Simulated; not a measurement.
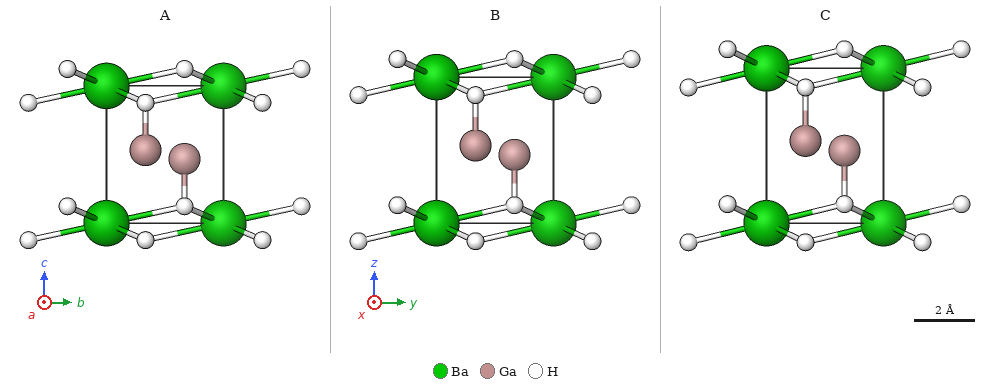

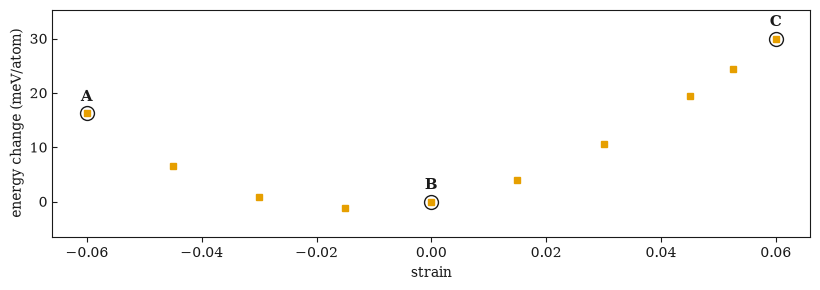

A crystal of BaGa$_{2}$H$_{2}$ (P-3m1): the cell is strained along z alone, with the atoms kept at their fractional coordinates. x, y and z are the Cartesian axes of the input. The lettered frames are marked on the plot. A ball-and-stick model of the cell of the calculation, seen along the a axis.

Theory: DFT PBEsol, scalar-relativistic, plane waves, PAW. Settings: plane-wave cutoff 420 eV; k-point mesh 12 × 12 × 10; occupations gaussian; smearing width 0.15 eV; no spin polarisation. Energies (free energies at the smearing named) are counted from the cell as listed in its source, which wasn't relaxed.

What does the scan show?

Of the computed points the lowest is at the strain −0.015, −1.2 meV/atom. The unrelaxed reference is under a pressure of −1.8 GPa, which tilts the curve. The distortion keeps the space group P-3m1. At the strain −0.06 the cell of the drawing goes c 4.899 → 4.605 Å.

The computed points:

```csv
strain,energy change (meV/atom)
−0.0600,16.2
−0.0450,6.5
−0.0300,0.8
−0.0150,−1.2
0.0000,0.0
0.0150,4.0
0.0300,10.6
0.0450,19.3
0.0525,24.4
0.0600,30.0
```

Cost: 10 of the runs behind this (PBEsol single point; inputs of 5 atoms) took 20 to 28 s of wall time each (median 22 s), on one thread of Arm Neoverse V1. Launch command: `dft run input.yaml --threads 1 --pin off --max-ram 2560MiB --backend cpu --events-out ev --progress --plain --runs-dir out`. The hosts were shared, so the times are rough. The program was a development build.
